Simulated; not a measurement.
# Ta2Si: band-structure calculation (part 2 of 2)

The same run, continued: Ta2Si (slab, 18 atoms in the cell); DFT PBEsol, scalar-relativistic, plane waves, PAW, no spin polarisation; cutoff 420 eV, 7×7×1 k-mesh, Gaussian smearing of 0.1 eV. The structure derives from a Materials Project entry. It belongs to a series of runs on one base structure; here: bands of the relaxed slab.

Geometry of the input (Å; fractional positions):
```
5.0179  0.0000  0.0000
1.2654  4.8558  0.0000
0.0000  0.0000  25.4140
Ta 0.2141  0.5454  0.3042
Si 0.6875  0.6948  0.3008
Ta 0.8366  0.1549  0.3249
Ta 0.3528  0.0252  0.3697
Si 0.5041  0.4902  0.3861
Ta 0.9621  0.6338  0.3975
Ta 0.8311  0.1474  0.4492
Si 0.2931  0.2921  0.4606
Ta 0.4331  0.7579  0.4753
Ta 0.9558  0.6310  0.5247
Si 0.0957  0.0968  0.5394
Ta 0.5577  0.2414  0.5508
Ta 0.4267  0.7550  0.6025
Si 0.8847  0.8986  0.6139
Ta 0.0361  0.3636  0.6303
Ta 0.5523  0.2339  0.6751
Si 0.7014  0.6940  0.6992
Ta 0.1748  0.8435  0.6958
```

## Log, continued
```
  k-point 0: bands = ["-61.7575", "-61.7573", "-61.7304", "-61.7304", "-61.7018", "-61.6652", "-61.6538", "-61.6458", "-61.6181", "-61.6167", "-61.5252", "-61.5247", "-28.6435", "-28.6395", "-28.5377", "-28.5353", "-28.5024", "-28.4842", "-28.4736", "-28.4487", "-28.4445", "-28.4230", "-28.3576", "-28.3554", "-28.3337", "-28.3150", "-28.3074", "-28.2954", "-28.2741", "-28.2471", "-28.2428", "-28.2324", "-28.2065", "-28.2059", "-28.1602", "-28.1559", "-28.1012", "-28.0804", "-28.0199", "-27.9795", "-27.9438", "-27.8444", "-27.8404", "-27.8146", "-27.7687", "-27.7609", "-27.7377", "-27.7197", "-5.7504", "-4.9074", "-3.8080", "-2.7845", "-1.8374", "-1.3805", "0.7533", "0.8007", "1.3577", "1.4614", "1.4759", "1.5841", "1.7903", "2.0492", "2.3772", "2.6007", "2.7097", "2.7340", "2.9829", "3.2000", "3.4510", "3.4682", "3.5796", "3.6824", "3.6957", "3.7606", "3.7999", "3.8823", "3.9004", "3.9402", "4.0783", "4.2885", "4.2980", "4.6324", "4.7094", "4.9584", "5.0806", "5.2689", "5.6271", "5.7356", "5.8940", "5.9396", "6.2415", "6.2500", "6.5594", "6.7627", "6.8512", "7.0075", "7.2507", "7.4375", "7.4945", "7.6671", "7.7000", "7.7399", "7.9082", "8.0015", "8.0147", "8.2192", "8.3932", "8.5639", "8.7691", "8.8022", "8.8907", "9.0369", "9.0631", "9.3770", "9.7246", "9.7518", "9.9793", "10.0655", "10.2432", "10.3522", "10.4966", "10.6025", "10.8604", "10.9160", "11.0211", "11.0453", "11.1307", "11.2803", "11.4688", "11.5235", "11.6993", "11.7060"]
  k-point 1: bands = ["-61.7564", "-61.7562", "-61.7313", "-61.7313", "-61.7007", "-61.6661", "-61.6529", "-61.6459", "-61.6182", "-61.6168", "-61.5258", "-61.5254", "-28.6494", "-28.6466", "-28.5487", "-28.5283", "-28.4965", "-28.4818", "-28.4700", "-28.4594", "-28.4253", "-28.4160", "-28.3649", "-28.3536", "-28.3348", "-28.3174", "-28.3039", "-28.2939", "-28.2834", "-28.2465", "-28.2400", "-28.2192", "-28.1959", "-28.1906", "-28.1681", "-28.1577", "-28.1098", "-28.0822", "-28.0143", "-27.9805", "-27.9595", "-27.8522", "-27.8424", "-27.8243", "-27.7654", "-27.7626", "-27.7330", "-27.7183", "-5.6200", "-4.8034", "-3.7371", "-2.7539", "-1.8338", "-1.3009", "0.2734", "0.7132", "0.9604", "1.2976", "1.3990", "1.7350", "1.9351", "2.2581", "2.3451", "2.5490", "2.7924", "2.9073", "2.9872", "3.1841", "3.4106", "3.4843", "3.5751", "3.6138", "3.7009", "3.7516", "3.8142", "3.8730", "3.9025", "3.9828", "4.0507", "4.0982", "4.3562", "4.6331", "4.7252", "4.9732", "5.0530", "5.3884", "5.5886", "5.7366", "5.7965", "6.0172", "6.2256", "6.2995", "6.4768", "6.7149", "6.7730", "6.9913", "7.0656", "7.2173", "7.4177", "7.4712", "7.7300", "7.8128", "7.9699", "8.0789", "8.1561", "8.2403", "8.3324", "8.6398", "8.7878", "8.8416", "8.9854", "9.0755", "9.2949", "9.4793", "9.6743", "9.8221", "9.9704", "10.1026", "10.2542", "10.3870", "10.4572", "10.6782", "10.7049", "10.8013", "10.9471", "11.0856", "11.1430", "11.2572", "11.3991", "11.4405", "11.6091", "11.6532"]
  k-point 2: bands = ["-61.7534", "-61.7533", "-61.7338", "-61.7338", "-61.6981", "-61.6680", "-61.6508", "-61.6462", "-61.6183", "-61.6171", "-61.5272", "-61.5270", "-28.6632", "-28.6609", "-28.5557", "-28.5377", "-28.4908", "-28.4850", "-28.4605", "-28.4442", "-28.4077", "-28.3942", "-28.3624", "-28.3464", "-28.3371", "-28.3272", "-28.3025", "-28.2906", "-28.2654", "-28.2476", "-28.2425", "-28.2009", "-28.1962", "-28.1823", "-28.1600", "-28.1559", "-28.1263", "-28.0980", "-28.0276", "-27.9779", "-27.9645", "-27.8936", "-27.8432", "-27.8267", "-27.7651", "-27.7625", "-27.7252", "-27.7170", "-5.2693", "-4.5471", "-3.5988", "-2.7118", "-1.8274", "-1.1093", "-0.4125", "0.3525", "0.6589", "1.0320", "1.4235", "1.7401", "1.8150", "2.1550", "2.2337", "2.5775", "2.6738", "2.9475", "3.1114", "3.1276", "3.3807", "3.4412", "3.4975", "3.5309", "3.7037", "3.7595", "3.8037", "3.8865", "4.0055", "4.0439", "4.0988", "4.2875", "4.3983", "4.6599", "4.7611", "4.9601", "5.1074", "5.5200", "5.6176", "5.6686", "5.7832", "5.9821", "6.1614", "6.2789", "6.4243", "6.5083", "6.6904", "6.8639", "6.9092", "7.1423", "7.2804", "7.4862", "7.6419", "7.7848", "7.8372", "8.1469", "8.3476", "8.4441", "8.5416", "8.6663", "8.8277", "8.9241", "9.1385", "9.2128", "9.3362", "9.6299", "9.7272", "9.8363", "10.0360", "10.1968", "10.2773", "10.3859", "10.5719", "10.6033", "10.6342", "10.7237", "10.8125", "10.9262", "10.9755", "11.1257", "11.2802", "11.3538", "11.4575", "11.6190"]
  k-point 24: bands = ["-61.7470", "-61.7469", "-61.7342", "-61.7342", "-61.6822", "-61.6689", "-61.6637", "-61.6506", "-61.6241", "-61.6237", "-61.5261", "-61.5256", "-28.6438", "-28.6400", "-28.5519", "-28.5311", "-28.4992", "-28.4849", "-28.4628", "-28.4275", "-28.4211", "-28.3992", "-28.3603", "-28.3567", "-28.3446", "-28.3246", "-28.3090", "-28.2890", "-28.2646", "-28.2380", "-28.2328", "-28.2246", "-28.1908", "-28.1784", "-28.1595", "-28.0772", "-28.0742", "-28.0446", "-28.0090", "-27.9858", "-27.9616", "-27.9357", "-27.8574", "-27.8529", "-27.8353", "-27.8231", "-27.7402", "-27.7285", "-4.6925", "-4.2396", "-3.4551", "-2.6425", "-1.7930", "-0.9004", "-0.8288", "0.0128", "0.5489", "0.6955", "1.3937", "1.5505", "1.6239", "2.1925", "2.2155", "2.2996", "2.4820", "2.6602", "2.8540", "2.9913", "3.2165", "3.4738", "3.4879", "3.5566", "3.6638", "3.7516", "3.8578", "3.8756", "3.9860", "4.0417", "4.0835", "4.2650", "4.3599", "4.4839", "4.7436", "4.7768", "4.9643", "5.0461", "5.1975", "5.5492", "5.7127", "5.8816", "6.1074", "6.3577", "6.6170", "6.6518", "6.8427", "7.0566", "7.1514", "7.3692", "7.6226", "7.7087", "7.7504", "7.9859", "8.0565", "8.1878", "8.3470", "8.4777", "8.6795", "8.8268", "8.9029", "8.9836", "9.0643", "9.1930", "9.2291", "9.5446", "9.7109", "9.8780", "9.9463", "10.1578", "10.3088", "10.4304", "10.5076", "10.6370", "10.7135", "10.7770", "10.9550", "11.0458", "11.1694", "11.2860", "11.4210", "11.5827", "11.7508", "11.7790"]
--- Löwdin populations: 18 sites ---
  site symbol       q [e]
     0     Ta     12.7089
     1     Si      4.3914
     2     Ta     12.7407
     3     Ta     12.7770
     4     Si      4.1031
     5     Ta     12.7572
     6     Ta     12.7888
     7     Si      4.1578
     8     Ta     12.8002
     9     Ta     12.8002
    10     Si      4.1578
    11     Ta     12.7888
    12     Ta     12.7572
    13     Si      4.1031
    14     Ta     12.7770
    15     Ta     12.7407
    16     Si      4.3914
    17     Ta     12.7089
  spilling = 0.008608 (of n_electrons = 180.000000)
```

## File populations.tsv
```
# site	symbol	l	j	q
# orbitals = lowdin
# n_electrons = 180.000000
# spilling = 0.008608
0	Ta	0_5S	-	1.958016
0	Ta	0_6S	-	0.715694
0	Ta	1_5P	-	5.975047
0	Ta	2_5D	-	4.060190
1	Si	0_3S	-	1.353071
1	Si	1_3P	-	3.038379
2	Ta	0_5S	-	1.956221
2	Ta	0_6S	-	0.768902
2	Ta	1_5P	-	5.981783
2	Ta	2_5D	-	4.033827
3	Ta	0_5S	-	1.948197
3	Ta	0_6S	-	0.715087
3	Ta	1_5P	-	5.985805
3	Ta	2_5D	-	4.127928
4	Si	0_3S	-	1.132993
4	Si	1_3P	-	2.970112
5	Ta	0_5S	-	1.945464
5	Ta	0_6S	-	0.696980
5	Ta	1_5P	-	5.984632
5	Ta	2_5D	-	4.130149
6	Ta	0_5S	-	1.945997
6	Ta	0_6S	-	0.691798
6	Ta	1_5P	-	5.985266
6	Ta	2_5D	-	4.165754
7	Si	0_3S	-	1.138728
7	Si	1_3P	-	3.019069
8	Ta	0_5S	-	1.946908
8	Ta	0_6S	-	0.700181
8	Ta	1_5P	-	5.985541
8	Ta	2_5D	-	4.167558
9	Ta	0_5S	-	1.946908
9	Ta	0_6S	-	0.700181
9	Ta	1_5P	-	5.985541
9	Ta	2_5D	-	4.167558
10	Si	0_3S	-	1.138728
10	Si	1_3P	-	3.019069
11	Ta	0_5S	-	1.945997
11	Ta	0_6S	-	0.691798
11	Ta	1_5P	-	5.985266
11	Ta	2_5D	-	4.165754
12	Ta	0_5S	-	1.945464
12	Ta	0_6S	-	0.696980
12	Ta	1_5P	-	5.984632
12	Ta	2_5D	-	4.130149
13	Si	0_3S	-	1.132993
13	Si	1_3P	-	2.970112
14	Ta	0_5S	-	1.948197
14	Ta	0_6S	-	0.715087
14	Ta	1_5P	-	5.985805
14	Ta	2_5D	-	4.127928
15	Ta	0_5S	-	1.956221
15	Ta	0_6S	-	0.768902
15	Ta	1_5P	-	5.981783
15	Ta	2_5D	-	4.033827
16	Si	0_3S	-	1.353071
16	Si	1_3P	-	3.038379
17	Ta	0_5S	-	1.958016
17	Ta	0_6S	-	0.715694
17	Ta	1_5P	-	5.975047
17	Ta	2_5D	-	4.060190
```

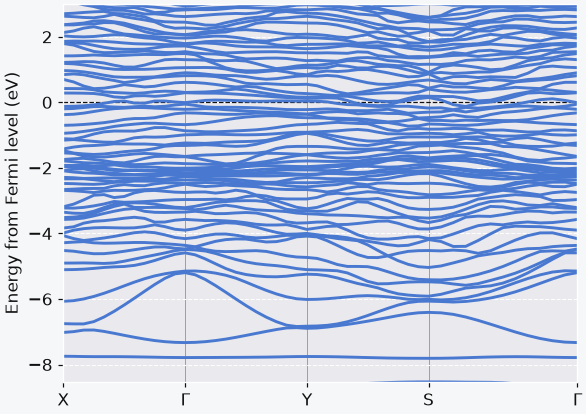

Band structure along X–Γ–Y–S–Γ, with energies from the Fermi level. Bands cross the Fermi level: a metal at this level of theory.

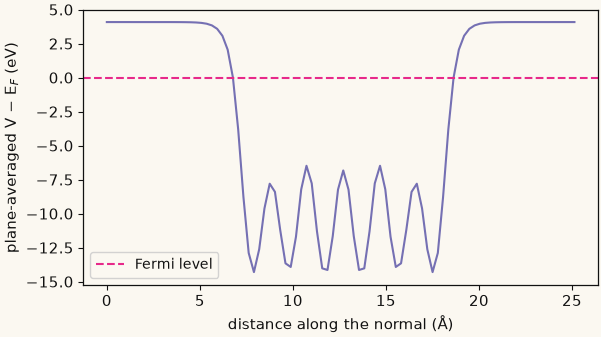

Plane average of the electrostatic potential energy of an electron across the cell, from the Fermi level. The vacuum level lies 4.08 eV above the Fermi level.

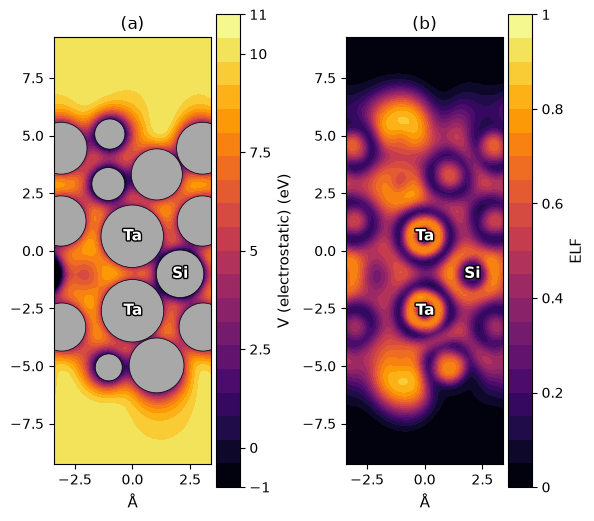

(a) electrostatic potential energy of an electron; (b) ELF on the (110) plane of the calculation cell, a cut from vacuum to vacuum. Grey discs, where drawn, cover atomic cores. The section cuts through Ta and Si sites. Ta–Si (2.61 Å): the ELF is about 0.35 at the midpoint. Ta–Si (2.64 Å): the ELF is about 0.35 at the midpoint. The strong features right at Ta lie inside the PAW spheres (semicore, d or f shells) and say nothing about bonding. In a PAW calculation such maps are meaningful between the atoms, not at the nuclei.

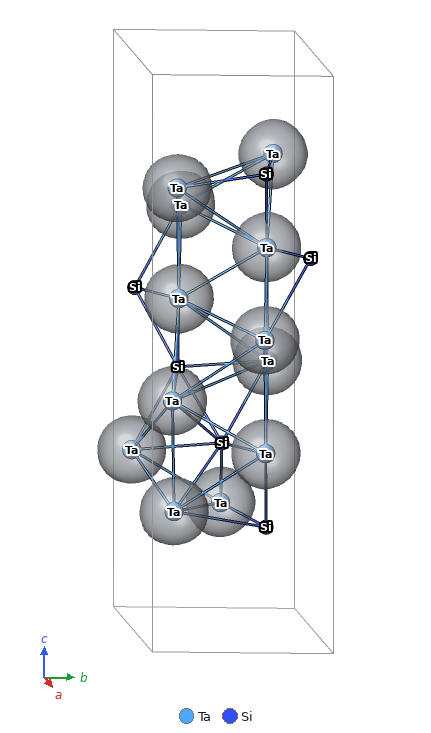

Isosurface of the valence pseudo-density at 0.8 e/Å³ (grey), seen slightly off an axis. Sticks mark near contacts. At this value the density breaks into separate islands; it holds about 55 % of the electrons treated as valence (semicore included). It is pinched off along the Si–Si (2.49 Å), Ta–Si (2.52 Å), Ta–Ta (2.67 Å) and Si–Si (2.54 Å) contacts. On the grid the lowest density along these lines, outside the cores, is 0.4 e/Å³ (Si–Si, 2.49 Å), 0.43 e/Å³ (Ta–Si, 2.52 Å), 0.48 e/Å³ (Ta–Ta, 2.67 Å) and 0.38 e/Å³ (Si–Si, 2.54 Å).

Time and hardware: the PBEsol single point behind this (18 atoms in its input) took 5.4 min of wall time on 4 threads of Arm Neoverse V2, with a peak memory of 3.9 GiB. The command was `dft run input.yaml --threads 4 --pin off --max-ram 9216MiB --backend cpu --events-out ev --progress --plain --runs-dir out`. The host was shared with other jobs. The program was a development build.
